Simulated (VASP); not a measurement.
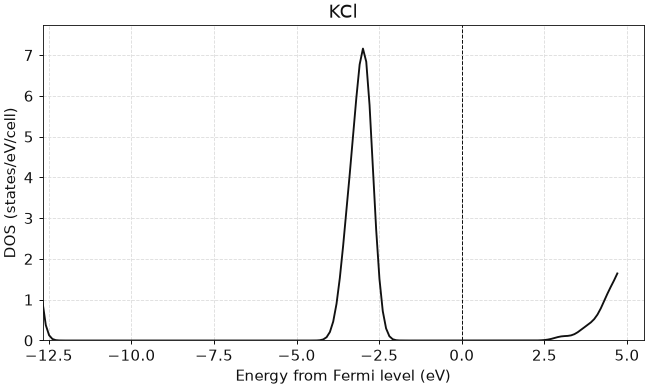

Density of states of rocksalt KCl, space group Fm-3m, 2 atoms in the primitive cell (cubic a = 6.254 Å). Level of theory: PBE, VASP PAW PBE potentials, release 64 (K_sv, Cl), no spin polarisation, no spin-orbit coupling, 8×8×8 k mesh, 520 eV cutoff; code VASP. Energies are counted from the Fermi level, put mid-gap where there is a gap. The DOS curve is built from the levels of the k mesh with Gaussians 0.55 eV wide, which also blur the band edges; ripples of that width can come from the mesh.

There is a gap; over the k points computed it is 5.25 eV (direct to within 0.02 eV). Within the window shown, the tallest peak of the filled states lies 0.4 eV under the valence-band top, at about 7.2 states per eV and cell.

LDA, GGA and most meta-GGA functionals understate gaps. The cell was derived from a database entry in an earlier step, so it needn't be the measured one.

Cost: the PBE band structure behind this (2 atoms in its input) took 75 s of wall time on one MPI rank of Intel Xeon Platinum 8488C (Sapphire Rapids). Launch command: `mpirun -np 1 vasp_std > vasp.out`. The host was shared, so the time is rough.
